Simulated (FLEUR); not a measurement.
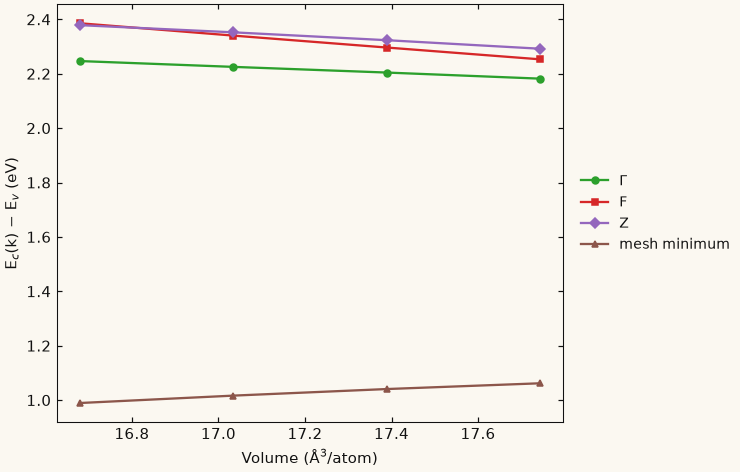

Lowest conduction level at each named k point, counted from the valence-band top at Z, and the lowest one over the whole k mesh (the mesh minimum, which lies off these points). In reduced coordinates of the cell that was run, F is (0.5, 0.5, 0) and Z is (0.5, 0.5, 0.5).

System: WS₂, space group R3m (No. 160), 3 atoms in the primitive cell. The cell is scaled at fixed shape and fractional positions. At 17.39 Å³/atom, a = 3.137 Å, c = 18.366 Å (hexagonal axes). Method: PBE, all-electron, no spin polarisation, no spin-orbit coupling, 10×10×10 k mesh (FLEUR).

> How does each level move from 16.68 Å³/atom to 17.74 Å³/atom?

Γ falls by 0.07 eV, F falls by 0.14 eV, Z falls by 0.09 eV and the mesh minimum rises by 0.07 eV.

> What are the deformation potentials dE/d ln V?

Straight lines against ln V have slopes of −1.0 eV at Γ, −2.1 eV at F, −1.4 eV at Z and +1.2 eV at the mesh minimum.

The values:
```
       volume  Γ (eV)  F (eV)  Z (eV)  mesh minimum (eV)
16.68 Å³/atom    2.25    2.39    2.38               0.99
17.03 Å³/atom    2.23    2.34    2.35               1.02
17.39 Å³/atom    2.20    2.30    2.32               1.04
17.74 Å³/atom    2.18    2.25    2.29               1.06
```

Spin-orbit coupling is left out, which matters for W. LDA, GGA and most meta-GGA functionals understate gaps.

Wall-clock times with 3 atoms in the input: PBE equation of state (3 runs), 8.8 to 10 min each; PBE single point, 18 min. They ran on one thread of Intel Xeon Platinum 8375C (Ice Lake). Launch command: `inpgen -f crystal.txt -profile fastHighL; fleur`. Each time covers all that its run computed. The hosts were shared, so the times are rough.
